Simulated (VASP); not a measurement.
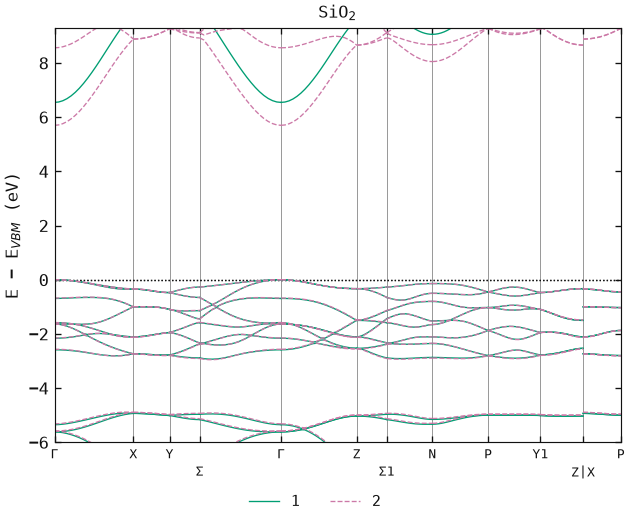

Band structures of SiO₂, space group I-42d, 6 atoms in the primitive cell (a = 4.955 Å, c = 7.311 Å (tetragonal axes)), by two methods on the same cell. Each is counted from its own valence-band top.

> Which curve is which? The methods: LDA, r2SCAN.

1 is r2SCAN; 2 is LDA. r2SCAN gives a gap of 6.54 eV along the path and LDA gives a gap of 5.70 eV along the path.

Settings. r2SCAN: VASP PAW PBE potentials, release 64 (Si, O), no spin polarisation, no spin-orbit coupling, 8×8×8 k mesh, 520 eV cutoff, Gaussian smearing of 0.02 eV (VASP). LDA: VASP PAW LDA potentials, release 64 (Si, O), no spin polarisation, no spin-orbit coupling, 8×8×8 k mesh, 520 eV cutoff, Gaussian smearing of 0.02 eV (VASP 6.6.1).

In reduced coordinates of the cell that was run, X is (0, 0, 0.5), Y is (−0.23, 0.23, 0.5), Σ is (−0.365, 0.365, 0.365), Z is (0.5, 0.5, −0.5), Σ1 is (0.365, 0.635, −0.365), N is (0, 0.5, 0), P is (0.25, 0.25, 0.25) and Y1 is (0.5, 0.5, −0.23). LDA, GGA and most meta-GGA functionals understate gaps. The usual form of SiO2 is α-quartz. r2SCAN: the PAW data sets were made with another functional.

Wall-clock times with 6 atoms in the input: LDA band structure, 1.9 min; r2SCAN band structure, 6.2 min. They ran on 2 MPI ranks of Intel Xeon 6975P-C (Granite Rapids). Launch command: `mpirun -np 2 vasp_std > vasp.out`. This isn't a like-for-like benchmark. The hosts were shared, so the times are rough.
